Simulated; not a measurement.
# BaO (P1) in the unnamed code: convergence with k mesh

Aim: find how far k mesh must go before the results for BaO settle, at PBE. This setting moves, with any that are tied to it; all else stays.

Everything below comes from runs of the unnamed code. Logs are shortened: lines on timing, memory, paths and dates and some standing lists are left out, and cuts for length are marked.

### 1 The cell of the first run

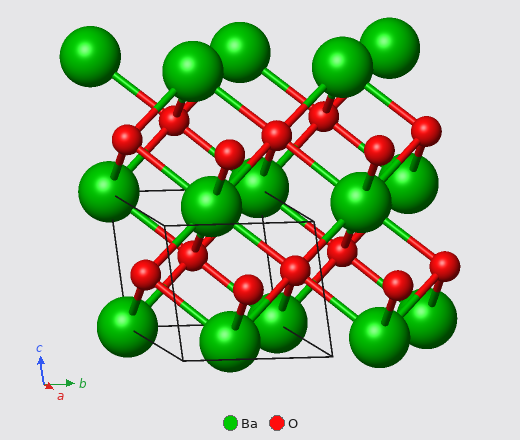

The structure, seen slightly off an axis (barium green, oxygen red).

The cell isn't the ideal one: atoms moved at random, drawn with an rms of 0.05 Å.

### 2 With k mesh 3 × 3 × 3

Input file input.yaml:

```yaml
crystal:
  lattice:
    - [0.0, 2.75, 2.75]
    - [2.75, 0.0, 2.75]
    - [2.75, 2.75, 0.0]
  atoms:
    - { symbol: Ba, position: [-0.012264, 0.010416, 0.005995] }
    - { symbol: O, position: [0.50332, 0.50623, 0.503188] }
hamiltonian:
  xc: pbe
  pseudopotentials: { kind: paw, source: jth }
kpoints:
  mp_grid: { grid: [3, 3, 3] }
scf:
  occupations: { method: fermi_dirac, width: 0.05 }
output:
  forces: true
  stress: true
  eigenvalues: true
```

Potentials or basis: JTH PAW.

Launch:

```sh
dft run input.yaml --threads 2 --pin off --max-ram 5632MiB --backend cpu --events-out ev --progress --plain --runs-dir out
```

Run time: 1.5 s. Hardware: 2 threads of Arm Neoverse V2, shared host; peak memory 0.39 GiB.

Results:

```yaml
Free_energy: -6504.2843 eV
Pressure: 4.6 GPa
Largest_force: 0.012 eV/Å
Band_gap_on_the_k_mesh: 2.62 eV, indirect (least direct gap 2.68 eV)
```

### 3 With k mesh 4 × 4 × 4

input.yaml: that of step 2 with these lines changed.

```diff
@@ -12,3 +12,3 @@
 kpoints:
-  mp_grid: { grid: [3, 3, 3] }
+  mp_grid: { grid: [4, 4, 4] }
 scf:
```

Potentials or basis: JTH PAW.

Launch:

```sh
dft run input.yaml --threads 2 --pin off --max-ram 5632MiB --backend cpu --events-out ev --progress --plain --runs-dir out
```

Wall time 3 s (2 threads of Arm Neoverse V2, shared host); peak memory 0.48 GiB.

Results:

- Free energy: -6504.2992 eV
- Pressure: 4.5 GPa
- Largest force: 0.035 eV/Å
- Band gap on the k mesh: 1.93 eV, direct

### 4 With k mesh 5 × 5 × 5

input.yaml: that of step 3 with these lines changed.

```diff
@@ -12,3 +12,3 @@
 kpoints:
-  mp_grid: { grid: [4, 4, 4] }
+  mp_grid: { grid: [5, 5, 5] }
 scf:
```

Launch:

```sh
dft run input.yaml --threads 2 --pin off --max-ram 5632MiB --backend cpu --events-out ev --progress --plain --runs-dir out
```

It took 5.4 s on 2 threads of Arm Neoverse V2, shared host; peak memory 0.56 GiB.

Results:

```
Free energy            : -6504.3020 eV
Pressure               : 4.5 GPa
Largest force          : 0.041 eV/Å
Band gap on the k mesh : 2.20 eV, indirect (least direct gap 2.34 eV)
```

### 5 With k mesh 6 × 6 × 6

input.yaml: that of step 4 with these lines changed.

```diff
@@ -12,3 +12,3 @@
 kpoints:
-  mp_grid: { grid: [5, 5, 5] }
+  mp_grid: { grid: [6, 6, 6] }
 scf:
```

Launch:

```sh
dft run input.yaml --threads 2 --pin off --max-ram 5632MiB --backend cpu --events-out ev --progress --plain --runs-dir out
```

Run time: 9 s. Hardware: 2 threads of Arm Neoverse V2, shared host; peak memory 0.7 GiB.

What came out:

| Property | Result |
| --- | --- |
| Free energy | -6504.3024 eV |
| Pressure | 4.5 GPa |
| Largest force | 0.042 eV/Å |
| Band gap on the k mesh | 1.93 eV, direct |

### 6 With k mesh 8 × 8 × 8

input.yaml: that of step 5 with these lines changed.

```diff
@@ -12,3 +12,3 @@
 kpoints:
-  mp_grid: { grid: [6, 6, 6] }
+  mp_grid: { grid: [8, 8, 8] }
 scf:
```

Potentials or basis: JTH PAW.

Launch:

```sh
dft run input.yaml --threads 2 --pin off --max-ram 5632MiB --backend cpu --events-out ev --progress --plain --runs-dir out
```

Wall time 21 s (2 threads of Arm Neoverse V2, shared host); peak memory 1.1 GiB.

It converged, with:

| Property | Result |
| --- | --- |
| Free energy | -6504.3025 eV |
| Pressure | 4.5 GPa |
| Largest force | 0.042 eV/Å |
| Band gap on the k mesh | 1.93 eV, direct |

### 7 With k mesh 9 × 9 × 9

input.yaml: that of step 6 with these lines changed.

```diff
@@ -12,3 +12,3 @@
 kpoints:
-  mp_grid: { grid: [8, 8, 8] }
+  mp_grid: { grid: [9, 9, 9] }
 scf:
```

Launch:

```sh
dft run input.yaml --threads 2 --pin off --max-ram 5632MiB --backend cpu --events-out ev --progress --plain --runs-dir out
```

Run time: 30 s. Hardware: 2 threads of Arm Neoverse V2, shared host; peak memory 1.4 GiB.

The run converged. Its results:

* Free energy: -6504.3025 eV
* Pressure: 4.5 GPa
* Largest force: 0.042 eV/Å
* Band gap on the k mesh: 2.02 eV, indirect (least direct gap 2.13 eV)

### 8 With k mesh 11 × 11 × 11

input.yaml: that of step 7 with these lines changed.

```diff
@@ -12,3 +12,3 @@
 kpoints:
-  mp_grid: { grid: [9, 9, 9] }
+  mp_grid: { grid: [11, 11, 11] }
 scf:
```

Launch:

```sh
dft run input.yaml --threads 2 --pin off --max-ram 5632MiB --backend cpu --events-out ev --progress --plain --runs-dir out
```

Wall time 57 s (2 threads of Arm Neoverse V2, shared host); peak memory 2.3 GiB.

It converged, with:

| Item | Value |
| --- | --- |
| Free energy | -6504.3025 eV |
| Pressure | 4.5 GPa |
| Largest force | 0.042 eV/Å |
| Band gap on the k mesh | 1.99 eV, indirect (least direct gap 2.07 eV) |

### 9 With k mesh 14 × 14 × 14

input.yaml: that of step 8 with these lines changed.

```diff
@@ -12,3 +12,3 @@
 kpoints:
-  mp_grid: { grid: [11, 11, 11] }
+  mp_grid: { grid: [14, 14, 14] }
 scf:
```

Potentials or basis: JTH PAW.

Launch:

```sh
dft run input.yaml --threads 2 --pin off --max-ram 5632MiB --backend cpu --events-out ev --progress --plain --runs-dir out
```

Output:

```text
Warning: the checks of this Ba dataset prove no rule for summing its radial tables, as where they were carried onto another mesh than they were made on, and Gregory's rule is taken, under which a leading mesh point left out moves its sums only by what lay on the interval it spanned. That does not make them correct, and they differ from Quantum ESPRESSO's on this file; a re-export a fraction of a mesh step off can move them. hamiltonian.pseudopotentials.radial_quadrature: simpson_from_first_knot sums it by `pw.x`'s rule; on a PAW file no value gives `pw.x`'s numbers. What more to know: hamiltonian.pseudopotentials.radial_quadrature, in the input reference
Warning: the checks of this O dataset prove no rule for summing its radial tables, as where they were carried onto another mesh than they were made on, and Gregory's rule is taken, under which a leading mesh point left out moves its sums only by what lay on the interval it spanned. That does not make them correct, and they differ from Quantum ESPRESSO's on this file; a re-export a fraction of a mesh step off can move them. hamiltonian.pseudopotentials.radial_quadrature: simpson_from_first_knot sums it by `pw.x`'s rule; on a PAW file no value gives `pw.x`'s numbers. What more to know: hamiltonian.pseudopotentials.radial_quadrature, in the input reference
Warning: RAYON_NUM_THREADS=2 ignored (pool sized by the plan → 2); use --threads N
Engine: dft, aarch64-unknown-linux-gnu
Pseudopotentials: kind: paw
Pseudopotential: Ba, paw, valence charge 10, recommended cutoff 660 eV (normal), Ba.paw
Pseudopotential: O, paw, valence charge 6, recommended cutoff 1380 eV (normal), O.paw
Functional definition: PBE
  parameter kappa = 0.804
  parameter beta = 0.06672455060314922
  exchange = pbe_x(kappa = kappa, mu = beta*pi^2/3)
  correlation = pbe_c(beta = beta)
Crystal: 2 atoms, lattice volume = 41.594 Å³
Basis set: ecut = 1380 eV, 4909 PW (Γ), exchange–correlation on 96×96×96 points (8 copies of the dense FFT grid, shifted against one another)
Bands: 12, of which v1, the nominal top of the filled ones, is band 8 counted from 1 (7 counted from 0)
Symmetry: 1 space group operations
Space group: P1 (ITA 1), of the structure as read, at distance tolerance 3.5e-5 Å
k-points: 1376 of 2744 (time reversal used)
Non-local potential: Ba, projectors of the file, l = 0: 2, l = 1: 2, l = 2: 2
Non-local potential: O, projectors of the file, l = 0: 2, l = 1: 2
PAW form: soft (Blöchl's): semilocal exchange-correlation on the pseudo side does not see the compensation charge
PAW one-centre angular grid: Ba, 590 points (default); XC on 64 Gauss nodes
PAW one-centre angular grid: O, 110 points (default); XC on 64 Gauss nodes
Initial density: superposition of atomic densities (chi_scale 0.1, normalization cell, long waves kept (reshape's long-wave potential 0.00 eV rms))
Initial wavefunctions: pseudopotential atomic-orbital guess
Functional: x = pbe(κ = 0.804, μ = 0.2195149727645171), c = pbe(β = 0.06672455060314922)
SCF iter   1: F=—  HF=-6504.657356 eV  |F-HF|=—  |Δ(HF+E_count)|=         —  Δρ=8.82e-2  dr2=2.12e0  ethr=3.10e-3  ⟨swp⟩=9.1  Hψ=136131  notcnv=0
preconditioner: auto → none  [insulator: Δε(μ)=0.992 eV  Ē_g=13.134 eV  σ=0.050 eV  W_gap=1.00  n_scr=14 (ndim 8)  ℏωp=21.5 eV  f_vac=0.002  D(μ)=0.00/eV (n_scr^D=0)  ε∞_Penn≈3.7]
SCF iter   2: F=—  HF=-6504.282721 eV  |F-HF|=—  |Δ(HF+E_count)|=   3.75e-1  Δρ=2.34e-2  dr2=1.06e-1  ethr=3.10e-3  ⟨swp⟩=3.1  Hψ=40943  notcnv=0
SCF iter   3: F=—  HF=-6504.295512 eV  |F-HF|=—  |Δ(HF+E_count)|=   1.28e-2  Δρ=6.67e-3  dr2=1.06e-2  ethr=6.63e-4  ⟨swp⟩=2.0  Hψ=22214  notcnv=0
SCF iter   4: F=—  HF=-6504.302459 eV  |F-HF|=—  |Δ(HF+E_count)|=   6.95e-3  Δρ=1.00e-3  dr2=4.09e-4  ethr=6.60e-5  ⟨swp⟩=2.0  Hψ=33042  notcnv=0
SCF iter   5: F=—  HF=-6504.302497 eV  |F-HF|=—  |Δ(HF+E_count)|=   3.79e-5  Δρ=1.31e-4  dr2=5.98e-6  ethr=2.56e-6  ⟨swp⟩=2.0  Hψ=20640  notcnv=0
SCF iter   6: F=—  HF=-6504.302472 eV  |F-HF|=—  |Δ(HF+E_count)|=   2.45e-5  Δρ=3.46e-5  dr2=5.39e-7  ethr=3.74e-8  ⟨swp⟩=2.5  Hψ=26595  notcnv=0
SCF iter   7: F=-6504.302472 eV  HF=-6504.302472 eV  |F-HF|=1.40e-10  |Δ(HF+E_count)|=   8.84e-8  Δρ=3.36e-6  dr2=4.61e-9  ethr=6.25e-10  ⟨swp⟩=6.4  Hψ=85805  notcnv=0
SCF 1 converged in 7 iterations: F = -6504.302472 eV  dr2 = 4.61e-9
SCF converged after 7 iterations
Free energy (F): -6504.302472 eV
Harris-Foulkes:  -6504.302472 eV  (|F-HF|=1.40e-10)
Internal energy: -6504.302472 eV  (E = F + TS)
E sigma→0 (E₀):  -6504.302472 eV
Fermi energy:    10.023387 eV
--- Per-component energies (eV) ---
  E_band       = -8.849748
  E_kinetic    = 455.434944
  E_local      = -518.183854  (includes V_loc(G=0)·N_el)
  E_nonlocal   = -41.421757
  E_hartree    = 196.235173
  E_xc         = -343.676693
  E_vxc        = -331.004422  (∫ρ·V_xc dr)
  E_paw        = -5265.367754  (= ΣΔE_a)
  E_vpaw       = 33.854105  (= ΣTr[D̂ρ^β])
  E_aug_tail   = -0.000018  (compensation charges beyond the density's cutoff)
  E_ewald      = -987.322513
  E_smearing   = -0.000000  (= −TS)
  E_closure    = 0.000000  (closes the sum)
  Σ components = -6504.302472   (vs F -6504.302472, Δ=0.00e0)
--- Forces (eV/Å), atoms counted from 1 ---
  atom   1  Ba    -0.01563720     0.02908588     0.02581307
  atom   2  O      0.01564628    -0.02910333    -0.02582809
  max |Σ_I F_I| component: 1.75e-5 eV/Å
--- Stress (GPa, compression-positive) ---
        4.487556       0.004060       0.003617
        0.004060       4.554484      -0.006637
        0.003617      -0.006637       4.534973
  P = ⅓ Tr σ = 4.5257 GPa (45.257 kbar)
--- Band table (eV; the first three rows and the last of 1376) ---
  k-point 0: bands = ["-16.8925", "-6.0599", "-1.3573", "-1.3570", "-1.3551", "8.5953", "8.5976", "8.5990", "12.6531", "13.6979", "13.7020", "13.7090"]
  k-point 1: bands = ["-16.8793", "-6.0988", "-1.3780", "-1.3636", "-1.3537", "8.4670", "8.5272", "8.5367", "12.8809", "13.6356", "13.7978", "13.8063"]
  k-point 2: bands = ["-16.8418", "-6.2077", "-1.4159", "-1.3816", "-1.3686", "8.1699", "8.3397", "8.3501", "13.3837", "13.6397", "14.0798", "14.0880"]
  k-point 1375: bands = ["-16.6112", "-6.8477", "-1.5812", "-1.4826", "-1.4823", "6.9431", "7.4442", "7.4455", "13.9674", "16.2351", "16.2375", "17.2700"]
```

Wall time 2 min (2 threads of Arm Neoverse V2, shared host); peak memory 4.4 GiB.

Results:

* Free energy: -6504.3025 eV
* Pressure: 4.5 GPa
* Largest force: 0.042 eV/Å
* Band gap on the k mesh: 1.93 eV, direct

### 10 The series at a glance

| k mesh | energy less the tightest run, at zero smearing (meV/atom) | pressure (GPa) | largest force (eV/Å) | gap on the mesh (eV) | SCF cycles | CPU time (s) | peak memory (GiB) |
| --- | --- | --- | --- | --- | --- | --- | --- |
| 3 × 3 × 3 | 9.08 | 4.58 | 0.012 | 2.617 | 7 | 2.8 | 0.39 |
| 4 × 4 × 4 | 1.61 | 4.55 | 0.035 | 1.927 | 7 | 5.8 | 0.48 |
| 5 × 5 × 5 | 0.24 | 4.53 | 0.041 | 2.202 | 7 | 11 | 0.56 |
| 6 × 6 × 6 | 0.05 | 4.53 | 0.042 | 1.932 | 7 | 18 | 0.7 |
| 8 × 8 × 8 | 0.00 | 4.53 | 0.042 | 1.933 | 7 | 42 | 1.1 |
| 9 × 9 × 9 | 0.00 | 4.53 | 0.042 | 2.018 | 7 | 61 | 1.4 |
| 11 × 11 × 11 | 0.00 | 4.53 | 0.042 | 1.990 | 7 | 110 | 2.3 |
| 14 × 14 × 14 | 0.00 | 4.53 | 0.042 | 1.933 | 7 | 240 | 4.4 |

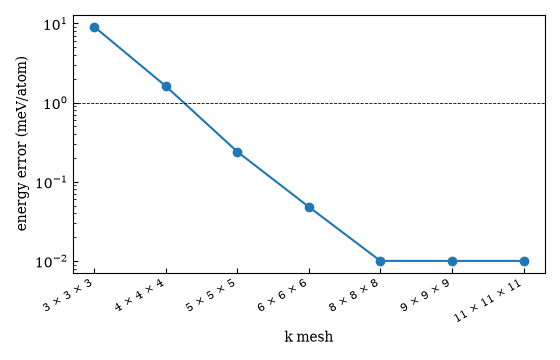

Size of the energy error against the tightest run, which is left out; errors under 0.01 meV/atom are drawn at 0.01, and the dashed line marks 1 meV/atom.

Against the tightest run, the energy stays within 1 meV/atom from 5 × 5 × 5 on; the pressure stays within 0.1 GPa from 3 × 3 × 3 on; the largest force stays within 0.005 eV/Å from 5 × 5 × 5 on. Not settled before the last step: the gap on the mesh (to 0.01 eV). Meshes of other sizes hit other points, so gaps and Fermi surfaces needn't settle smoothly. The tightest run that finished is the yardstick and may itself not be fully converged.

Caveats: this barium file gives pressures and gaps apart from those of other sets; spin-orbit coupling is left out, which moves the levels of the heavy elements.
